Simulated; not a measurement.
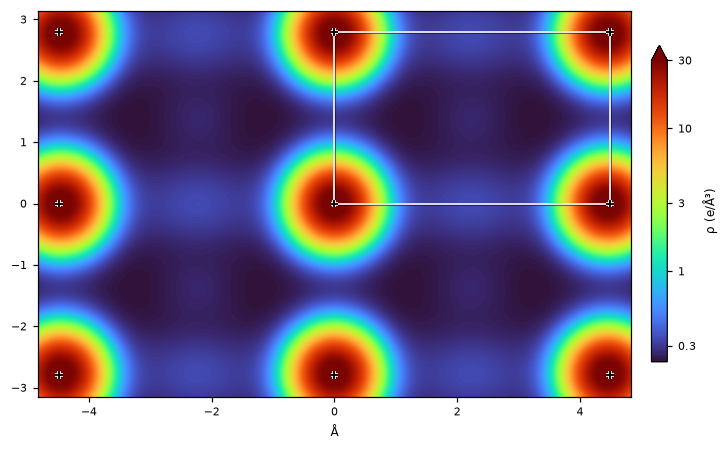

The valence pseudo-density on a plane through atoms (crosses mark nuclei in the plane).

Method: DFT LDA, scalar-relativistic, plane waves, PAW.

Candidates:
A. Hf, a = 4.48 Å, b = 4.48 Å, c = 2.79 Å, α = 90.00°, β = 90.00°, γ = 120.00°. Space group P6/mmm; a generated structure, not necessarily the stable one; computed pressure about 45 GPa in this cell.
B. YNiC2, a = 3.53 Å, b = 4.45 Å, c = 5.87 Å, α = 90.00°, β = 90.00°, γ = 90.00°. Space group Amm2; a cell that goes back to a database of computed crystals (as listed there, or changed since), not necessarily the ambient phase; computed without spin polarisation.

Question: Which system is this?

Answer: Candidate A: Hf on the (100) plane of the conventional cell, which holds Hf. Hf–Hf (2.79 Å): the density is about 0.3 e/Å³ at the midpoint.

Timing: of two timed runs behind this (LDA cell relaxation; inputs of 3 to 4 atoms), the shorter took 23 s of wall time and the longer 40 s, on 4 to 8 threads of AMD EPYC 7R13 (Zen 3) or Intel Xeon 6975P-C (Granite Rapids). The hosts were shared with other jobs. The program was a development build.
